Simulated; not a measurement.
## Single-point calculation of MgO

- system: MgO (2 atoms in the cell)
- method: DFT r2SCAN, scalar-relativistic, plane waves, PAW, no spin polarisation

The structure derives from an entry of the Crystallography Open Database. It belongs to a series of runs on one base structure; here: atom 2 (O) moved by (-0.100, -0.100) A along x and z. Figures and captions count atoms from 1; the log counts them from 0 in places.

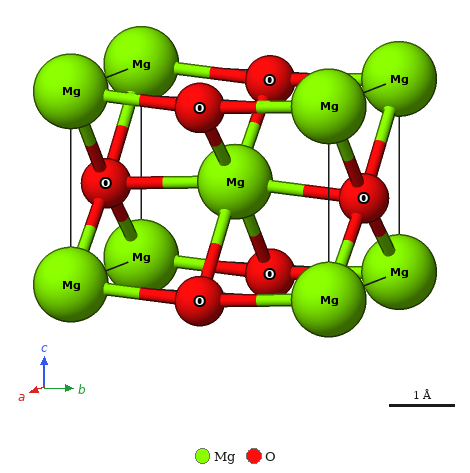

Fig. 1: The input geometry (ball-and-stick view of the cell 2 times as large as that of the calculation, set on its symmetry axes, seen slightly off an axis).

## Key numbers

```json
{"quantity": "outcome", "value": "converged"}
{"quantity": "space group (tolerance 0.01 Å)", "value": "Imm2 (44)"}
{"quantity": "electrons treated", "value": "16"}
{"quantity": "free energy", "value": "−2498.2692 eV"}
{"quantity": "Fermi energy", "value": "9.817 eV"}
{"quantity": "gap on the k-point mesh", "value": "5.21 eV"}
{"quantity": "pressure", "value": "−5.37 GPa"}
{"quantity": "largest force (length of the vector)", "value": "0.653 eV/Å"}
{"quantity": "hardware", "value": "1 thread of Intel Xeon @ 2.50GHz (Skylake/Cascade Lake), 189 GiB of memory available, shared host"}
{"quantity": "wall time", "value": "19 s"}
{"quantity": "peak memory", "value": "0.42 GiB"}
```

## Remarks

The cell is under a tension of 5.4 GPa at this level, so it is not at its volume of zero pressure.

## Input file
```yaml
crystal:
  lattice:
    - [0.0, 2.13515, 2.13515]
    - [2.13515, 0.0, 2.13515]
    - [2.13515, 2.13515, 0.0]
  atoms:
    - { symbol: Mg, position: [0.0, 0.0, 0.0] }
    - { symbol: O, position: [0.5, 0.453164883, 0.5] }
basis:
  ecutwfc: 500
kpoints:
  mp_grid: { grid: [10, 10, 10] }
hamiltonian:
  xc: r2scan
scf:
  occupations: { method: gaussian, width: 0.05 }
output:
  forces: true
  stress: true
  eigenvalues: true
  write_density: true
  write_potential: true
  elf: true
  volumetric_format: npy
```

Launched with:
```bash
dft run input.yaml --threads 1 --pin off --max-ram 2560MiB --backend cpu --events-out ev --progress --plain --runs-dir out
```

## Log
```
Engine: dft, x86_64-unknown-linux-gnu
Pseudopotentials: kind: paw
Pseudopotential: Mg, paw, valence charge 10, recommended cutoff 500 eV (meta_gga), Mg.paw
Pseudopotential: O, paw, valence charge 6, recommended cutoff 500 eV (meta_gga), O.paw
Functional definition: r2SCAN
  parameter k0 = 0.174
  parameter k1 = 0.065
  parameter a1 = 4.9479
  exchange = r2scan_x(k0 = k0, k1 = k1, a1 = a1)
  correlation = r2scan_c
Crystal: 2 atoms, lattice volume = 19.468 Å³
Basis set: ecut = 500 eV, 531 PW (Γ), exchange–correlation on 96×96×96 points (64 copies of the dense FFT grid, shifted against one another)
Bands: 12, of which v1, the nominal top of the filled ones, is band 8 counted from 1 (7 counted from 0)
Symmetry: 4 space group operations
Space group: Imm2 (ITA 44), of the structure as read, at distance tolerance 2.7e-5 Å
k-points: 171 of 1000 (time reversal used)
Non-local potential: Mg, projectors of the file, l = 0: 3, l = 1: 2, l = 2: 1
Non-local potential: O, projectors of the file, l = 0: 2, l = 1: 2, l = 2: 1
PAW form: soft (Blöchl's): semilocal exchange-correlation on the pseudo side does not see the compensation charge
PAW frozen core: Mg, regenerated for the run's functional (the file was generated under x = pbe(κ = 0.804, μ = 0.2195149727645171), c = pbe(β = 0.06672455060314922))
PAW frozen core: O, regenerated for the run's functional (the file was generated under x = pbe(κ = 0.804, μ = 0.2195149727645171), c = pbe(β = 0.06672455060314922))
PAW one-centre angular grid: Mg, 302 points (default); XC on 224 Gauss nodes
PAW one-centre angular grid: O, 302 points (default); XC on 160 Gauss nodes
Initial density: superposition of atomic densities (neutral atoms: chi_scale 0, normalization atom), corrected by the library's trained network
Initial wavefunctions: pseudopotential atomic-orbital guess
Functional: x = r2scan, c = r2scan; τ floored in thin density (d = 2e-4 eV/Å³)
SCF iter   1: F=—  HF=-2498.191888 eV  |F-HF|=—  |Δ(HF+E_count)|=         —  Δρ=9.96e-3  dr2=1.18e-2  dr2_τ=6.60e-2  ethr=1.77e-3  ⟨swp⟩=5.8  Hψ=12212  notcnv=0
preconditioner: auto → none  [insulator: Δε(μ)=5.151 eV  Ē_g=19.521 eV  σ=0.050 eV  W_gap=1.00  n_scr=8 (ndim 8)  ℏωp=23.8 eV  f_vac=0.000  D(μ)=0.00/eV (n_scr^D=0)  ε∞_Penn≈2.5]
SCF iter   2: F=—  HF=-2498.269156 eV  |F-HF|=—  |Δ(HF+E_count)|=   7.73e-2  Δρ=4.83e-3  dr2=1.64e-3  dr2_τ=3.04e-4  ethr=7.40e-5  ⟨swp⟩=2.0  Hψ=5304  notcnv=0
SCF iter   3: F=—  HF=-2498.269241 eV  |F-HF|=—  |Δ(HF+E_count)|=   8.51e-5  Δρ=1.11e-3  dr2=1.82e-4  dr2_τ=2.46e-5  ethr=1.03e-5  ⟨swp⟩=2.7  Hψ=3572  notcnv=0
SCF iter   4: F=—  HF=-2498.269227 eV  |F-HF|=—  |Δ(HF+E_count)|=   1.40e-5  Δρ=4.91e-4  dr2=3.14e-5  dr2_τ=4.34e-6  ethr=1.14e-6  ⟨swp⟩=2.0  Hψ=2668  notcnv=0
SCF iter   5: F=—  HF=-2498.269218 eV  |F-HF|=—  |Δ(HF+E_count)|=   9.23e-6  Δρ=3.71e-5  dr2=9.10e-8  dr2_τ=3.34e-8  ethr=1.96e-7  ⟨swp⟩=2.0  Hψ=2568  notcnv=0
SCF iter   6: F=-2498.269218 eV  HF=-2498.269218 eV  |F-HF|=1.99e-10  |Δ(HF+E_count)|=   1.60e-7  Δρ=8.62e-6  dr2=3.35e-9  dr2_τ=1.23e-9  ethr=5.69e-10  ⟨swp⟩=6.0  Hψ=11277  notcnv=0
SCF 1 converged in 6 iterations: F = -2498.269218 eV  dr2 = 3.35e-9
  greatest PAW one-centre occupation: 1.000 electrons in one spin orbital (limit 2), on the Mg atom at site 0 (counted from 0), in its partial waves of l = 0
SCF converged after 6 iterations
Free energy (F): -2498.269218 eV
Harris-Foulkes:  -2498.269218 eV  (|F-HF|=1.99e-10)
Internal energy: -2498.269218 eV  (E = F + TS)
E sigma→0 (E₀):  -2498.269218 eV
Fermi energy:    9.816657 eV
--- Per-component energies (eV) ---
  E_band       = -320.695237
  E_kinetic    = 255.571806
  E_local      = -1634.721534  (includes V_loc(G=0)·N_el)
  E_nonlocal   = 142.496242
  E_hartree    = 567.290177
  E_xc         = -102.889607
  E_vxc        = -148.566045  (∫ρ·V_xc dr)
  E_paw        = -456.029372  (= ΣΔE_a)
  E_vpaw       = -79.725005  (= ΣTr[D̂ρ^β])
  E_aug_tail   = 0.001199  (compensation charges beyond the density's cutoff)
  E_vtau       = 9.668804  (kinetic-family band-sum trace: ∫τ·v_τ [+ j·A + Jᵃ·Aᵃ] dr)
  E_ewald      = -1269.929980
  E_core_change = -0.058149  (= ΣΔE_core)
  E_smearing   = -0.000000  (= −TS)
  E_closure    = -0.000000  (closes the sum)
  Σ components = -2498.269218   (vs F -2498.269218, Δ=0.00e0)
--- Forces (eV/Å), atoms counted from 1 ---
  atom   1  Mg    -0.46173585     0.00000000    -0.46173585
  atom   2  O      0.46171490     0.00000000     0.46171490
  max |Σ_I F_I| component: 2.10e-5 eV/Å
--- Stress (GPa, compression-positive) ---
       -4.357754       0.000000      -0.386299
        0.000000      -7.403127       0.000000
       -0.386299       0.000000      -4.357754
  P = ⅓ Tr σ = -5.3729 GPa (-53.729 kbar)
--- Band table (eV; the first three rows and the last of 171) ---
  k-point 0: bands = ["-67.8326", "-32.9184", "-32.9158", "-32.9109", "-10.7842", "7.1759", "7.2077", "7.2098", "12.4235", "23.7982", "23.8776", "23.9194"]
  k-point 1: bands = ["-67.8320", "-32.9209", "-32.9187", "-32.9139", "-10.6849", "6.5689", "7.1347", "7.1576", "13.0333", "22.5648", "24.0786", "24.1600"]
  k-point 2: bands = ["-67.8303", "-32.9384", "-32.9207", "-32.9165", "-10.4138", "5.3117", "6.9756", "6.9998", "14.2437", "21.0290", "24.5192", "24.5771"]
  k-point 170: bands = ["-67.8239", "-32.9761", "-32.9427", "-32.9349", "-9.4036", "3.3152", "5.8828", "5.9128", "17.2543", "17.7878", "21.0734", "26.9041"]
```

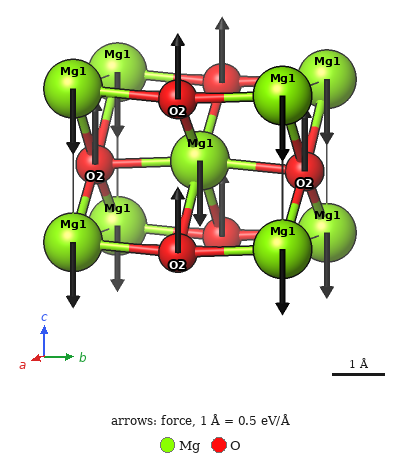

Fig. 2: Forces on the atoms as black arrows (ball-and-stick view of the cell 2 times as large as that of the calculation, set on its symmetry axes, seen slightly off an axis; atoms are numbered from 1 in the order of the input). The largest act on Mg1 (0.65 eV/Å); O2 (0.65 eV/Å). The geometry is not a stationary point of this energy.

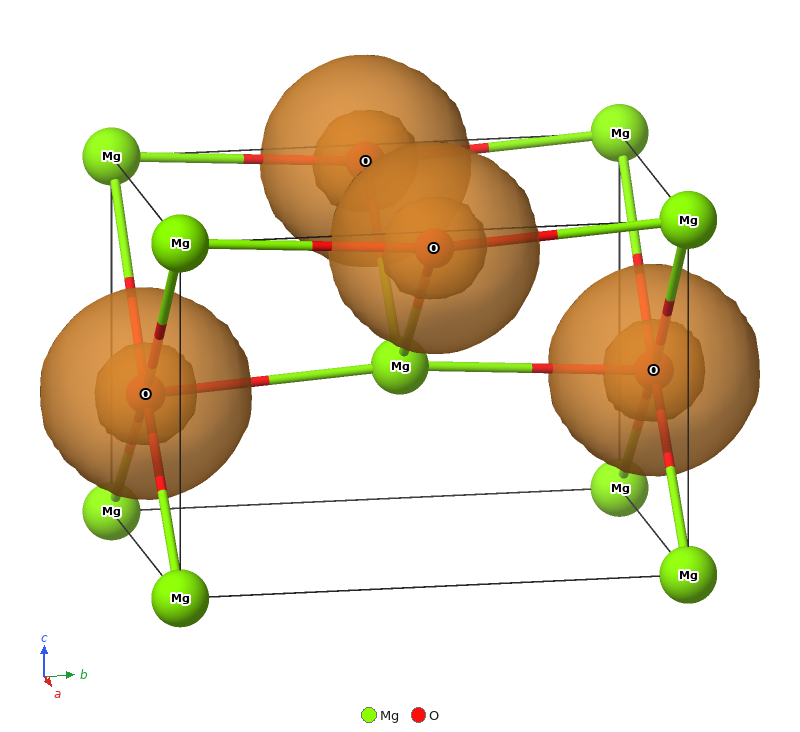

Fig. 3: Isosurface of the electron localisation function at 0.75 (orange), seen slightly off an axis. Only the valence region is drawn (cores and ρ < 0.01 e/Å³ removed). Sticks mark near contacts. The outline is the cell set on symmetry axes. Profiles from the grid: Mg–O (2.04 Å): the ELF is about 0.35 at the midpoint. The fields are those of the smooth PAW valence density.

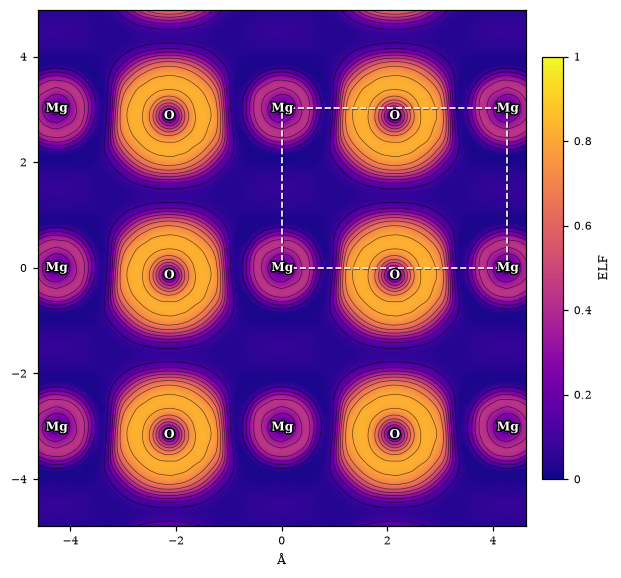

Fig. 4: ELF on the (100) plane of the conventional cell. The section cuts through Mg and O sites. Mg–O (2.14 Å): the ELF is about 0.35 at the midpoint (ionic bonding with no shared pair).
